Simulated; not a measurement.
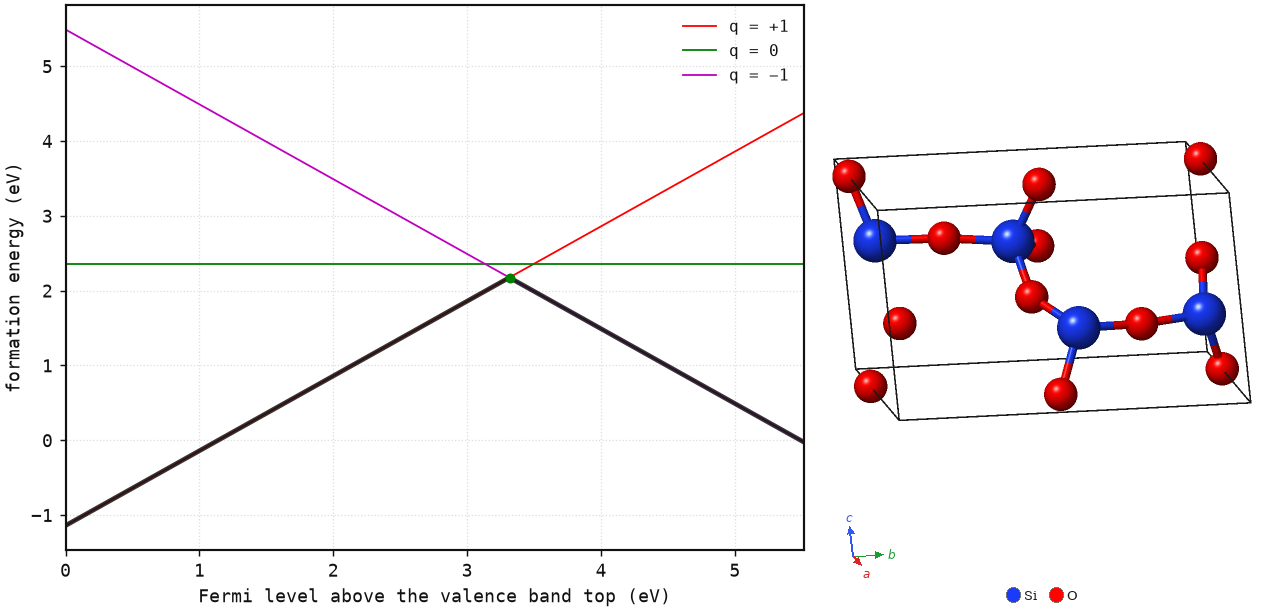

**Figure.** Formation energy of each charge state against the Fermi level for interstitial (added H) in SiO₂. The thick line follows the lowest charge state; the axis spans the host's computed gap. The cell is drawn beside the plot.

The stable charge changes at 3.32 eV (+1/−1) above the valence band top. Of the charges run, the lowest is +1 at the valence band top, +1 at mid-gap and −1 at the conduction band bottom, 5.51 eV higher. Charge 0 is never the lowest although its neighbours on both sides are, a negative-U behaviour. With the Fermi level at mid-gap the formation energy is 1.6 eV against the elements' standard states.

Method: charge states of a point defect in a periodic supercell, each relaxed, energies over the elements' standard states with the Fermi level at the host's valence band top, point-charge and potential alignment terms added, no band filling term, levels over that top; plane waves with PAW datasets; energies extrapolated to zero smearing. Level: PBE, allowed.

host atoms in supercell 48; wave cutoff 420 eV; k mesh 2×2×2; occupations Gaussian; smearing width 0.01 eV; k shift (0.5, 0.5, 0.5) (mesh steps); start displacement 0 Å; defect kind interstitial; removed element none; added element H; defect place (0.0417, 0.75, 0.0833) (fraction of the host cell vector); host gap 5.513 eV; static dielectric xx yy zz (3.97, 4.02, 4).

Starting cell:
```yaml
crystal:
  lattice:
    - [5.04700, 0.00000, -0.02350]
    - [0.00000, 8.40410, 0.00000]
    - [-2.50300, 0.00000, 4.46070]
  atoms:
    - { symbol: Si, position: [0.59370, 0.93860, 0.32890] }
    - { symbol: Si, position: [0.40630, 0.43860, 0.67110] }
    - { symbol: Si, position: [0.26460, 0.06390, 0.67070] }
    - { symbol: Si, position: [0.73540, 0.56390, 0.32930] }
    - { symbol: O, position: [0.90390, 0.04060, 0.43480] }
    - { symbol: O, position: [0.09610, 0.54060, 0.56520] }
    - { symbol: O, position: [0.33560, 0.00120, 0.99980] }
    - { symbol: O, position: [0.53110, 0.46190, 0.43520] }
    - { symbol: O, position: [0.34310, 0.25130, 0.68640] }
    - { symbol: O, position: [0.66440, 0.50120, 0.00020] }
    - { symbol: O, position: [0.46890, 0.96190, 0.56480] }
    - { symbol: O, position: [0.65690, 0.75130, 0.31360] }
```

Caveats: charged cell in a neutralising background; coarse k mesh; potential alignment in doubt; small supercell; symmetry that the supercell leaves at the site kept.

Wall-clock times: PBE single point (48 atoms), 11 s on 4 threads of Intel Xeon Platinum 8581C (Emerald Rapids); PBE relaxation (3 runs, 49 atoms), 3.2 to 4.8 min each on 4 threads of Intel Xeon 6975P-C (Granite Rapids). Launch command: `dft run input.yaml --threads 4 --pin off --max-ram 10240MiB --backend cpu --events-out ev --progress --plain --runs-dir out`. The times give a sense of scale, and aren't a controlled comparison. The machines were shared, so the times are rough. The program was a development build.
